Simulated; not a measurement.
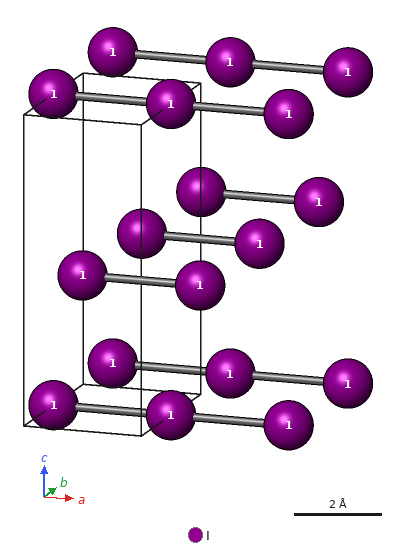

This is a symmetric starting cell of I. A ball-and-stick model of the conventional cell (2 times the calculation's cell), repeated 2 × 2 × 1 with one cell outlined, seen slightly off an axis. Lengths and directions refer to the drawn axes.

The calculation used an electronic-structure code, DFT PBEsol, scalar-relativistic, plane waves, PAW. Set-up: plane-wave cutoff 420 eV; k-point mesh 12 × 12 × 18; occupations gaussian; smearing width 0.1 eV; no spin polarisation.

Change: The cell is strained by +2.6 % along b, −0.8 % along c, −6.4 % along a (volume −4.7 %), the atoms keeping their fractional coordinates. No relaxation follows. The starting cell wasn't computed here and needn't be at equilibrium, so the pressure needn't be due to the change alone.

Input file:
```yaml
crystal:
  lattice:
    - [2.5438040243, -3.6764900758, 0.1015338632]
    - [2.5438040243, 3.6764900758, 0.1015338632]
    - [-1.529115806, 0.0, 2.2224951721]
  atoms:
    - { symbol: I, position: [0.5, 0.5, 0.5] }
basis:
  ecutwfc: 420
kpoints:
  mp_grid: { grid: [12, 12, 18] }
hamiltonian:
  xc: pbesol
scf:
  occupations: { method: gaussian, width: 0.1 }
output:
  forces: true
  stress: true
  eigenvalues: true
```

Command:
```bash
dft run input.yaml --threads 1 --pin off --max-ram 1331MiB --backend cpu --events-out ev --progress --plain --runs-dir out
```

**Predict the response.**

Some distances before and after: I–I 2.880 → 2.698 Å. The space group stays C2/m (No. 12). The pressure is 6.2 GPa (not all of it need come from the change, since the unchanged cell can be under pressure at this level too). The principal stresses (compression positive) are 20.3 GPa along a, −0.4 GPa along c, −1.3 GPa along b. All forces vanish by symmetry.

Drawn alike, the variant:

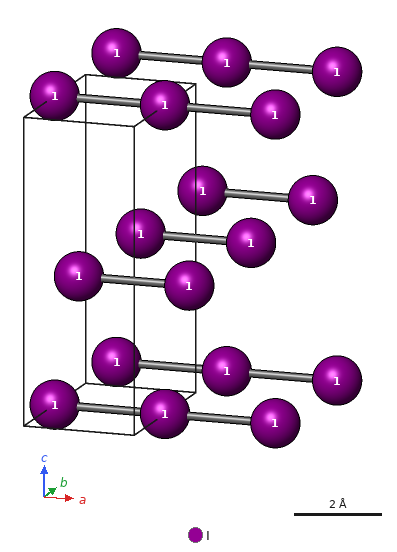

Limits of the set-up: an odd number of electrons was run without spin polarisation, which fails if the electron would localise.

The PBEsol single point behind this took 41 s on one thread (processor not recorded). The program was a development build.
